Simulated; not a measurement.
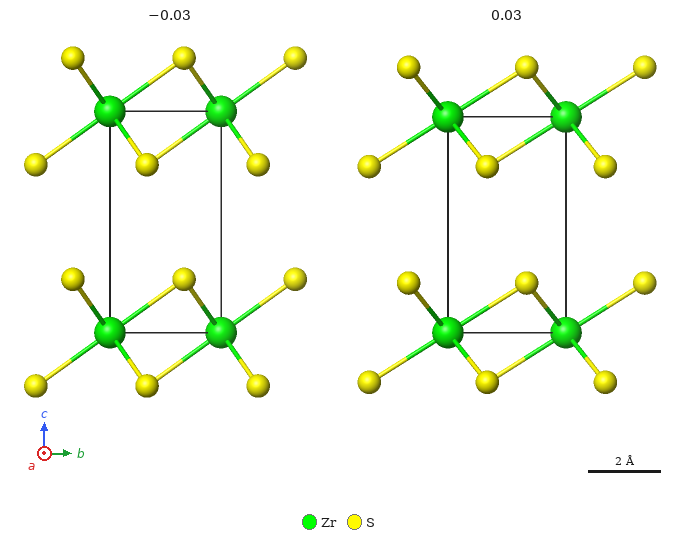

Solid ZrS2 (set up in P-3m1), under biaxial strain in the a–b plane (c and atoms relaxed), with energies (extrapolated to zero smearing) counted from the relaxed crystal, which is the row at zero. The picture shows the first and the last member. The picture is a ball-and-stick view of the cell of the calculation, seen along the a axis.

Computed with an electronic-structure code: DFT r2SCAN, scalar-relativistic, plane waves, PAW. (plane-wave cutoff 500 eV; k-point mesh 12 × 12 × 6; occupations gaussian; smearing width 0.02 eV; no spin polarisation; force threshold 0.008 eV/Å)

| strain | energy (meV/atom) | a (Å) | c (Å) | band gap (eV) |
| --- | --- | --- | --- | --- |
| −0.03 | 22.80 | 3.580 | 6.169 | 1.04 |
| −0.02 | ? | ? | ? | ? |
| −0.01 | 2.43 | 3.654 | 6.127 | 1.33 |
| 0.0 | 0.00 | 3.691 | 6.096 | 1.37 |
| 0.01 | 2.33 | 3.728 | 6.073 | 1.41 |
| 0.02 | 9.12 | 3.765 | 6.045 | 1.45 |
| 0.03 | 20.12 | 3.802 | 6.016 | 1.49 |

Q: Fill in the missing row.

A: A parabola through three neighbouring rows (−0.03, −0.01, 0.0) gives, with Lagrange weights, (0.3333)(22.80) + (1.0000)(2.43) + (−0.3333)(0.00) = 10.03 meV/atom. The calculation gives 9.92 meV/atom (a = 3.617 Å, c = 6.147 Å). The estimate is 0.11 meV/atom too high. For the gap a parabola through the rows −0.03, −0.01, 0.0 gives 1.22 eV, and the calculation 1.19 eV (semilocal gaps, lower than measured ones as a rule). From the first member to the last: S–Zr 2.546 → 2.595 Å.

The whole series:

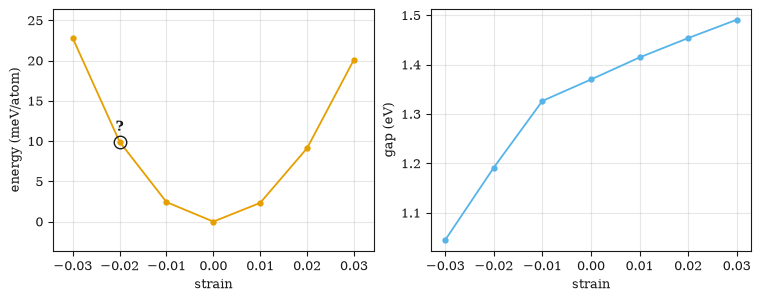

Whether another phase lies lower wasn't checked.

Limits of the set-up: without a dispersion correction the spacing of layers or molecules that only dispersion holds together is unreliable.

Wall-clock times with 3 atoms in the input, where recorded: r2SCAN single point, 6.3 s; r2SCAN cell relaxation (6 runs), 28 to 44 s each. They ran on one thread of Intel Xeon 6975P-C (Granite Rapids). Launch command: `dft run input.yaml --threads 1 --pin off --max-ram 2560MiB --backend cpu --events-out ev --progress --plain --runs-dir out`. The times give a sense of scale, and aren't a controlled comparison. The hosts were shared, and the program was a development build.
